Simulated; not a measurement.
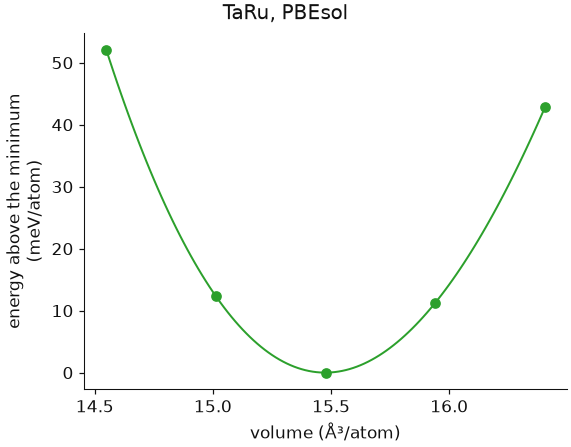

The picture above shows the energy above the minimum against volume for TaRu, space group Pm-3m (No. 221).

Structure:
```
CELL_PARAMETERS angstrom
3.13981 0.00000 0.00000
0.00000 3.13981 0.00000
0.00000 0.00000 3.13981
ATOMIC_POSITIONS crystal
Ta 0.50000 0.50000 0.50000
Ru 0.00000 0.00000 0.00000
```

Calculation: third-order Birch-Murnaghan fit to density functional energies at scaled volumes of the given relaxed cell, shape and atoms relaxed at each volume (as far as symmetry leaves them free); energies count from the fitted minimum; plane waves with PAW datasets, Γ-centred k mesh. Level: PBEsol, no spin polarisation.

wave cutoff 420 eV; k mesh 14×14×14; occupations Gaussian; smearing width 0.1 eV.

From this curve and the settings, what does the calculation give for the pressure at the same points?

The pressure falls from 19.07 GPa at volume 14.548 Å³/atom to −13.96 GPa at 16.405 Å³/atom, and changes sign near 15.48 Å³/atom.

| volume (Å³/atom) | pressure (GPa) |
| --- | --- |
| 14.548 | 19.07 |
| 15.012 | 8.79 |
| 15.477 | 0.00 |
| 15.941 | −7.53 |
| 16.405 | −13.96 |

Note: no spin polarisation, a magnetic state may lie lower.

Wall-clock times with 2 atoms in the input, where recorded: PBEsol single point (4 runs), 1.8 to 2.4 s each; PBEsol cell relaxation, 7.7 s. They ran on one thread of Intel Xeon 6975P-C (Granite Rapids). This isn't a like-for-like benchmark. The hosts were shared, and the program was a development build.
